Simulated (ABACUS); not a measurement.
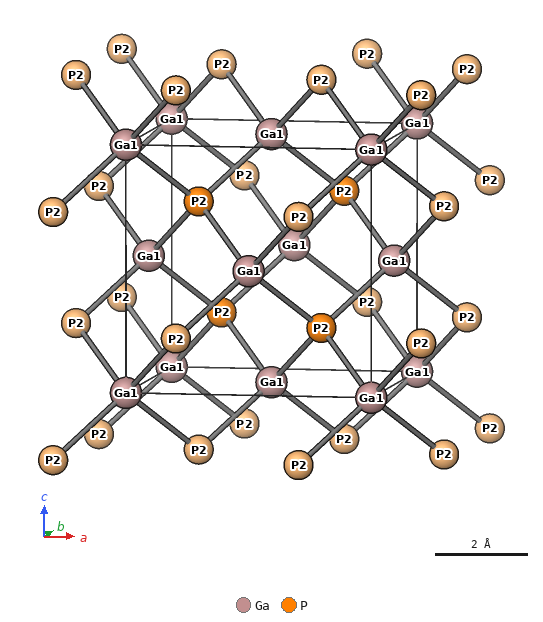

Figure 1. The structure (ball-and-stick view of the cell 4 times as large as that of the calculation, set on its symmetry axes, seen slightly off an axis; neighbours outside the cell are drawn fainter; atoms are numbered from 1 in the order of the input).

**Electronic-structure run of GaP (part 1 of 2)**

GaP (F-43m, 2 atoms in the cell), computed with Kohn-Sham DFT of a periodic cell, TM, SG15 ONCV 1.2 PBE, no spin polarisation (ABACUS 3.10.1).

The structure derives from an entry of the Crystallography Open Database.

The program's output:
```
ABACUS v3.10.1

               Atomic-orbital Based Ab-initio Computation at UStc

 ------------------------------------------------------------------------------------

 READING GENERAL INFORMATION
                           global_out_dir = OUT.GaP/
                           global_in_card = INPUT
                               pseudo_dir = ./
                              orbital_dir =
                                    DSIZE = 4
                                    GSIZE = 1

 READING UNITCELL INFORMATION
                                    ntype = 2
                  lattice constant (Bohr) = 1.88973
              lattice constant (Angstrom) = 1

 READING ATOM TYPE 1
                               atom label = Ga
                      L=0, number of zeta = 1
                      L=1, number of zeta = 1
                      L=2, number of zeta = 1
             number of atom for this type = 1

 READING ATOM TYPE 2
                               atom label = P
                      L=0, number of zeta = 1
                      L=1, number of zeta = 1
                      L=2, number of zeta = 1
             number of atom for this type = 1

                        TOTAL ATOM NUMBER = 2
DIRECT COORDINATES
    atom                   x                   y                   z     mag                  vx                  vy                  vz
taud_Ga1            0.0000000000        0.0000000000        0.0000000000  0.0000        0.0000000000        0.0000000000        0.0000000000
taud_P1            0.2500000000        0.2500000000        0.2500000000  0.0000        0.0000000000        0.0000000000        0.0000000000

                          Volume (Bohr^3) = 273.178
                             Volume (A^3) = 40.4807

 Lattice vectors: (Cartesian coordinate: in unit of a_0)
                   +0            +2.72525            +2.72525
             +2.72525                  +0            +2.72525
             +2.72525            +2.72525                  +0
 Reciprocal vectors: (Cartesian coordinate: in unit of 2 pi/a_0)
            -0.183469           +0.183469           +0.183469
            +0.183469           -0.183469           +0.183469
            +0.183469           +0.183469           -0.183469
 The esolver type has been set to : ksdft_pw

                PAO radial cut off (Bohr) = 7

 Read in pseudopotential file is Ga_ONCV_PBE-1.2.upf
                     pseudopotential type = NC
          exchange-correlation functional = PBE
                 nonlocal core correction = 0
                        valence electrons = 13
                                     lmax = 2
                           number of zeta = 0
                     number of projectors = 6
                           L of projector = 0
                           L of projector = 0
                           L of projector = 1
                           L of projector = 1
                           L of projector = 2
                           L of projector = 2
 XC functional updated to : MGGA_X_TM+MGGA_C_TM
          exchange-correlation functional = MGGA_X_TM+MGGA_C_TM
                PAO radial cut off (Bohr) = 7

 Read in pseudopotential file is P_ONCV_PBE-1.2.upf
                     pseudopotential type = NC
          exchange-correlation functional = PBE
                 nonlocal core correction = 0
                        valence electrons = 5
                                     lmax = 1
                           number of zeta = 0
                     number of projectors = 4
                           L of projector = 0
                           L of projector = 0
                           L of projector = 1
                           L of projector = 1
 XC functional updated to : MGGA_X_TM+MGGA_C_TM
          exchange-correlation functional = MGGA_X_TM+MGGA_C_TM
     initial pseudo atomic orbital number = 0

 SETUP THE ELECTRONS NUMBER
            electron number of element Ga = 13
      total electron number of element Ga = 13
             electron number of element P = 5
       total electron number of element P = 5
            AUTOSET number of electrons:  = 18
                           occupied bands = 9
                                   NBANDS = 19
                                   NLOCAL = 18

%%%%%%%%%%%%%%%%%%%%%%%%%%%%%%%%%%%%%%%%%%%%%%%%%%%%%%%%%%%%%%%%%%%%%%%%%%%%%%%%%%%%%%%%%%%%%%%%%%%%%%%%%%
 Warning: the number of valence electrons in pseudopotential > 3 for Ga: [Ar] 3d10 4s2 4p1
 Pseudopotentials with additional electrons can yield (more) accurate outcomes, but may be less efficient.
 If you're confident that your chosen pseudopotential is appropriate, you can safely ignore this warning.
%%%%%%%%%%%%%%%%%%%%%%%%%%%%%%%%%%%%%%%%%%%%%%%%%%%%%%%%%%%%%%%%%%%%%%%%%%%%%%%%%%%%%%%%%%%%%%%%%%%%%%%%%%

 SETUP THE PLANE WAVE BASIS
 energy cutoff for charge/potential (unit:Ry) = 376
            fft grid for charge/potential = [ 45, 45, 45 ]
                        fft grid division = [ 1, 1, 1 ]
        big fft grid for charge/potential = [ 45, 45, 45 ]
                                     nbxx = 24300
                                     nrxx = 24300

 SETUP PLANE WAVES FOR CHARGE/POTENTIAL
                    number of plane waves = 33487
                         number of sticks = 1369

 PARALLEL PW FOR CHARGE/POTENTIAL
     PROC   COLUMNS(POT)             PW
        1            342           8371
        2            342           8371
        3            342           8371
        4            343           8374
 --------------- sum -------------------
        4           1369          33487
                            number of |g| = 337
                                  max |g| = 33.7957
                                  min |g| = 0

----------- Double Check Mixing Parameters Begin ------------
mixing_type: broyden
mixing_beta: 0.7
mixing_gg0: 1
mixing_gg0_min: 0.1
mixing_ndim: 8
----------- Double Check Mixing Parameters End ------------

 LATTICE VECTORS: (CARTESIAN COORDINATE: IN UNIT OF A0)
                   +0            +2.72525            +2.72525
             +2.72525                  +0            +2.72525
             +2.72525            +2.72525                  +0
                       right hand lattice = 1
                                   NORM_A = 3.85409
                                   NORM_B = 3.85409
                                   NORM_C = 3.85409
                           ALPHA (DEGREE) = 60
                           BETA  (DEGREE) = 60
                           GAMMA (DEGREE) = 60

 The lattice vectors have been changed (STRU_SIMPLE.cif)

(for optimal symmetric configuration:)
                             BRAVAIS TYPE = 3
                     BRAVAIS LATTICE NAME = 03. Cubic F (face-centered)
                                    ibrav = 3
                                    IBRAV = 3
                                  BRAVAIS = FACE CENTERED CUBIC
                       LATTICE CONSTANT A = 5.4505
Original cell was already a primitive cell.
                        ROTATION MATRICES = 48
              PURE POINT GROUP OPERATIONS = 24
                   SPACE GROUP OPERATIONS = 24
                                       C2 = 3
                                       C3 = 8
                                       C4 = 0
                                       C6 = 0
                                       S1 = 6
                                       S3 = 0
                                       S4 = 6
                                       S6 = 0
                              POINT GROUP = T_d
                                       C2 = 3
                                       C3 = 8
                                       C4 = 0
                                       C6 = 0
                                       S1 = 6
                                       S3 = 0
                                       S4 = 6
                                       S6 = 0
               POINT GROUP IN SPACE GROUP = T_d

 SETUP K-POINTS
                                    nspin = 1
                   Input type of k points = Monkhorst-Pack(Gamma)
                                   nkstot = 125
                       right hand lattice = 1
(for reciprocal lattice: )
                             BRAVAIS TYPE = 2
                     BRAVAIS LATTICE NAME = 02. Cubic I (body-centered)
                                    ibrav = 2
                       right hand lattice = 1
(for k-lattice: )
                             BRAVAIS TYPE = 2
                     BRAVAIS LATTICE NAME = 02. Cubic I (body-centered)
                                    ibrav = 2
                       right hand lattice = 1
                        ROTATION MATRICES = 48
                               nkstot_ibz = 10
K-POINTS REDUCTION ACCORDING TO SYMMETRY
     IBZ    DIRECT_X    DIRECT_Y    DIRECT_Z  WEIGHT  ibz2bz
       1  0.00000000  0.00000000  0.00000000  0.0080       0
       2  0.20000000  0.20000000  0.20000000  0.0640       1
       3  0.40000000  0.40000000  0.40000000  0.0640       2
       4  0.20000000  0.20000000  0.00000000  0.0480       6
       5  0.40000000  0.40000000  0.20000000  0.1920       7
       6 -0.40000000  0.40000000  0.40000000  0.1920       8
       7  0.40000000  0.20000000  0.20000000  0.0960       9
       8  0.40000000  0.40000000  0.00000000  0.0480      12
       9 -0.20000000  0.40000000  0.40000000  0.0960      13
      10 -0.40000000  0.40000000  0.20000000  0.1920      38

                               nkstot now = 10
[... K-POINTS DIRECT COORDINATES: 10 rows ...]

           k-point number in this process = 10
       minimum distributed K point number = 10
[... stars of the k points ...]

[... K-POINTS CARTESIAN COORDINATES: 10 rows ...]

[... K-POINTS DIRECT COORDINATES: 10 rows ...]

 SETUP PLANE WAVES FOR WAVE FUNCTIONS
     energy cutoff for wavefunc (unit:Ry) = 94
              fft grid for wave functions = [ 45, 45, 45 ]
                    number of plane waves = 5329
                         number of sticks = 409

 PARALLEL PW FOR WAVE FUNCTIONS
     PROC   COLUMNS(POT)             PW
        1            102           1332
        2            102           1332
        3            102           1332
        4            103           1333
 --------------- sum -------------------
        4            409           5329

 SETUP NONLOCAL PSEUDOPOTENTIALS IN PLANE WAVE BASIS
 Ga non-local projectors:
 projector 1 L=0
 projector 2 L=0
 projector 3 L=1
 projector 4 L=1
 projector 5 L=2
 projector 6 L=2
 P non-local projectors:
 projector 1 L=0
 projector 2 L=0
 projector 3 L=1
 projector 4 L=1
      TOTAL NUMBER OF NONLOCAL PROJECTORS = 26

 Init Non-Local PseudoPotential table :
 Init Non-Local-Pseudopotential done.

                                     npwx = 1063

 -------------------------------------------
 SELF-CONSISTENT
 -------------------------------------------
                                 init_chg = atomic

 PW ALGORITHM --------------- ION=   1  ELEC=   1--------------------------------
 Notice: Threshold on eigenvalues was too large.
 hsover_error=0.18 > DRHO=0.112956
 Origin diag ethr = 0.01
 New diag ethr = 0.000627535

 Density error is 0.105151931611
                          Error Threshold = 0.000627534652379
----------------------------------------------------------
     Energy           Rydberg                 eV
----------------------------------------------------------
 E_KohnSham     -144.0956569229      -1960.5219912050
 E_Harris       -145.5266792552      -1979.9920488894
 E_Fermi        0.6077430624         8.2687685693
----------------------------------------------------------

 PW ALGORITHM --------------- ION=   1  ELEC=   2--------------------------------

 Density error is 0.0144647799362
                          Error Threshold = 0.000584177397838
----------------------------------------------------------
     Energy           Rydberg                 eV
----------------------------------------------------------
 E_KohnSham     -144.1782350187      -1961.6455238372
 E_Harris       -143.1118954227      -1947.1372293292
 E_Fermi        0.6175244756         8.4018515225
----------------------------------------------------------

 PW ALGORITHM --------------- ION=   1  ELEC=   3--------------------------------

 Density error is 0.00116551920282
                          Error Threshold = 8.03598885346e-05
----------------------------------------------------------
     Energy           Rydberg                 eV
----------------------------------------------------------
 E_KohnSham     -144.1893279924      -1961.7964514877
 E_Harris       -144.0979056540      -1960.5525867610
 E_Fermi        0.6157153918         8.3772376746
----------------------------------------------------------

 PW ALGORITHM --------------- ION=   1  ELEC=   4--------------------------------

 Density error is 0.000169691927916
                          Error Threshold = 6.47510668235e-06
----------------------------------------------------------
     Energy           Rydberg                 eV
----------------------------------------------------------
 E_KohnSham     -144.1897335989      -1961.8019700464
 E_Harris       -144.2526020451      -1962.6573391392
 E_Fermi        0.6157321779         8.3774660608
----------------------------------------------------------

 PW ALGORITHM --------------- ION=   1  ELEC=   5--------------------------------

 Density error is 2.66633422742e-05
                          Error Threshold = 9.42732932865e-07
----------------------------------------------------------
     Energy           Rydberg                 eV
----------------------------------------------------------
 E_KohnSham     -144.1897329077      -1961.8019606432
 E_Harris       -144.2169935911      -1962.1728612679
 E_Fermi        0.6153403299         8.3721346963
```
